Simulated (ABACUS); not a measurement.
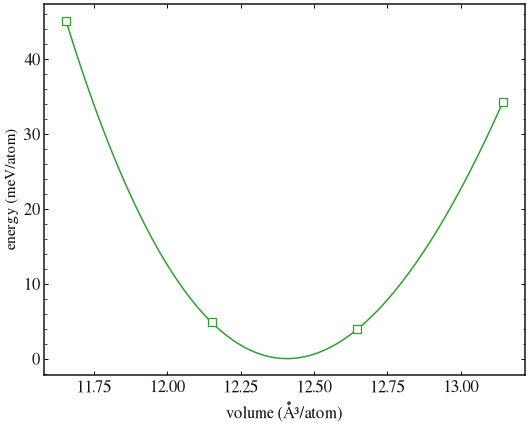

Plotted: energy against volume for SiRu, space group Pm-3m (No. 221).

Starting cell:
```cif
data_structure
_symmetry_space_group_name_H-M 'P 1'
_symmetry_Int_Tables_number 1
_cell_length_a 2.9161
_cell_length_b 2.9161
_cell_length_c 2.9161
_cell_angle_alpha 90.000
_cell_angle_beta 90.000
_cell_angle_gamma 90.000
_cell_volume 24.80
loop_
_atom_site_label
_atom_site_type_symbol
_atom_site_fract_x
_atom_site_fract_y
_atom_site_fract_z
_atom_site_occupancy
Ru1 Ru 0.00000 0.00000 0.00000 1
Si1 Si 0.50000 0.50000 0.50000 1
```

Computed with ABACUS 3.10.1: DFT in plane waves or numerical atomic orbitals with pseudopotentials, no spin polarisation; energies at scaled volumes of the given cell, shape and fractions fixed, counted from the fit's minimum, third-order Birch-Murnaghan fit. Level: r2SCAN.

k mesh 6×6×6; occupations Fermi–Dirac; smearing width 0.05 eV; potentials SG15 ONCV 1.2 PBE; wave cutoff 1320 eV; density cutoff 5279 eV; program settings basis pw.

From this curve and the settings, what does the calculation give for the pressure at the same points?

The pressure falls from 20.37 GPa at volume 11.66 Å³/atom to −14.01 GPa at 13.14 Å³/atom, and changes sign near 12.42 Å³/atom.

```csv
volume (Å³/atom),pressure (GPa)
11.66,20.37
12.15,6.21
12.65,-5.11
13.14,-14.01
```

Timing: 5 timed runs behind this (r2SCAN equation of state; inputs of 2 atoms) took 21 to 91 s of wall time each (median 23 s), on 4 MPI ranks of Intel Xeon Platinum 8259CL (Skylake/Cascade Lake). Launch command: `OMP_NUM_THREADS=1 mpirun -np 4 abacus > log`. The hosts were shared, so the times are rough.
